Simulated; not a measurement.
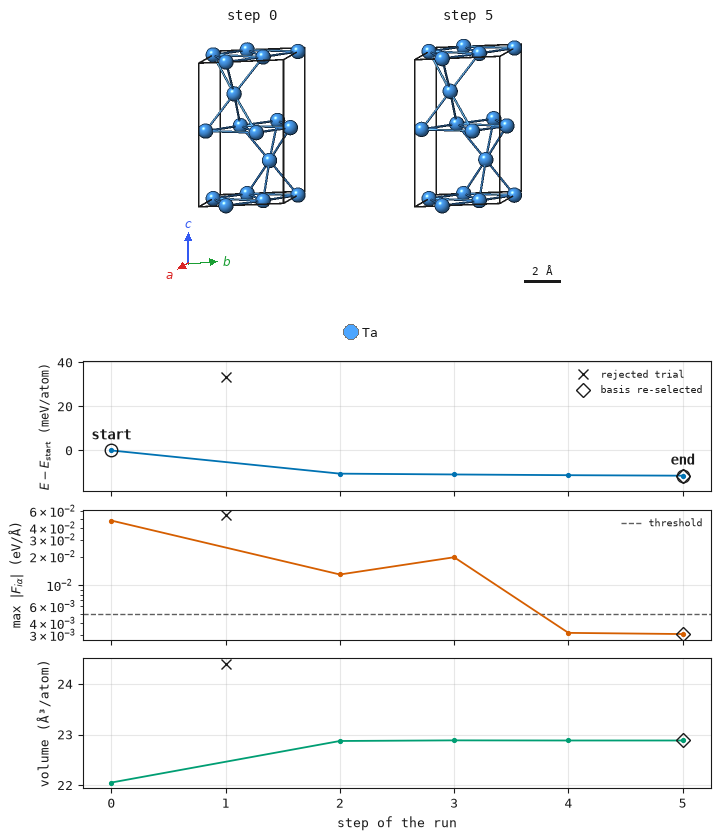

First and last geometry of a relaxation of a crystal of Ta (set up in P6_322), with the history of the run. Style: ball-and-stick. Shown: the cell of the calculation, slightly off an axis.

Method: DFT r2SCAN, scalar-relativistic, plane waves, PAW.

The input:
```yaml
crystal:
  lattice:
    - [4.9834880809, 0.0, 0.0]
    - [-2.4917440405, 4.3158272775, 0.0]
    - [0.0, 0.0, 8.20274664]
  atoms:
    - { symbol: Ta, position: [0.0, 0.32081931, 0.0] }
    - { symbol: Ta, position: [0.32081931, 0.0, 0.0] }
    - { symbol: Ta, position: [0.67918069, 0.67918069, 0.0] }
    - { symbol: Ta, position: [0.0, 0.67918069, 0.5] }
    - { symbol: Ta, position: [0.67918069, 0.0, 0.5] }
    - { symbol: Ta, position: [0.32081931, 0.32081931, 0.5] }
    - { symbol: Ta, position: [0.66666667, 0.33333333, 0.75] }
    - { symbol: Ta, position: [0.33333333, 0.66666667, 0.25] }
basis:
  ecutwfc: 500
kpoints:
  mp_grid: { grid: [12, 12, 6] }
hamiltonian:
  xc: r2scan
scf:
  occupations: { method: gaussian, width: 0.1 }
output:
  forces: true
  stress: true
  eigenvalues: true
relax:
  adjacent_minimum: "off"
  f_tol: 0.005
  max_steps: 80
  cell: { stress_tol: 0.05 }
```

Run as
```bash
dft run input.yaml --threads 2 --pin off --max-ram 5120MiB --backend cpu --events-out ev --progress --plain --runs-dir out
```

Question: Read the history and describe the run.

Answer: It converged. The largest moves relative to the cell, 0.014 Å, are those of Ta1, Ta2, Ta3, Ta4, Ta5 and Ta6. Ta5 goes along −a. The drawn cell changes as follows: a = b 4.983 → 5.016 Å (+0.7 %), c 8.203 → 8.401 Å (+2.4 %); the volume changes by +3.8 %. Some distances before and after: Ta1–Ta2 2.769 → 2.811 Å, Ta1–Ta7 2.659 → 2.700 Å, Ta1–Ta2 (another image) 2.933 → 2.940 Å. The space group stays P6_322 (No. 182). The energy falls by 11.5 meV per atom in 3 accepted moves (5 points after the start). The largest force component goes from 0.048 to 0.0031 eV/Å. The pressure goes from 4.61 to 0.01 GPa. The line search rejected the trial step at point 1 of the run, counted from 0. The SCF was repeated once at an unchanged geometry on a basis and grid sized afresh for the cell, which shifted the energy by 0.2 meV per atom at most.

A run of the r2SCAN cell relaxation behind this (8 atoms in its input) took 6.8 min of wall time on 2 threads of AMD EPYC 7R43 (Zen 3), with a peak memory of 1.3 GiB. The host was shared, so the time is rough. The program was a development build.
